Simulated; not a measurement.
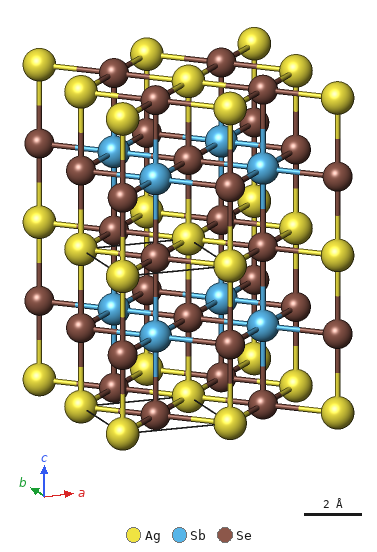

The starting point is a symmetric starting cell of AgSbSe2. The picture is a ball-and-stick view of the cell of the calculation, repeated 2 × 2 × 2 with one cell outlined, seen slightly off an axis.

Computed with DFT PBEsol, scalar-relativistic, plane waves, PAW. Settings: plane-wave cutoff 420 eV; k-point mesh 10 × 10 × 8; occupations gaussian; smearing width 0.1 eV; no spin polarisation.

Change: The cell is strained by −9.5 % along c and −0.5 % across it (volume −10.3 %), the atoms keeping their fractional coordinates. No relaxation follows. The starting cell wasn't computed here and needn't be at equilibrium, so the pressure needn't be due to the change alone.

### Predict the response.

The pressure is 5.1 GPa (not all of it need come from the change, since the unchanged cell can be under pressure at this level too). The principal stresses (compression positive) are 13.5 GPa along c and 0.9 GPa across it. All forces vanish by symmetry. Some distances before and after: Ag–Se 2.894 → 2.616 to 2.882 Å, Sb–Se 2.894 → 2.616 to 2.882 Å. The space group stays P4/mmm (No. 123).

Drawn alike, the variant:

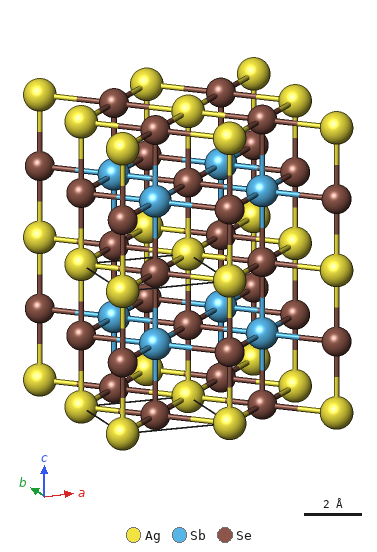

The PBEsol single point behind this (4 atoms in its input) took 14 s of wall time on one thread (processor not recorded). Launch command: `dft run input.yaml --threads 1 --pin off --max-ram 1331MiB --backend cpu --events-out ev --progress --plain --runs-dir out`. The program was a development build.
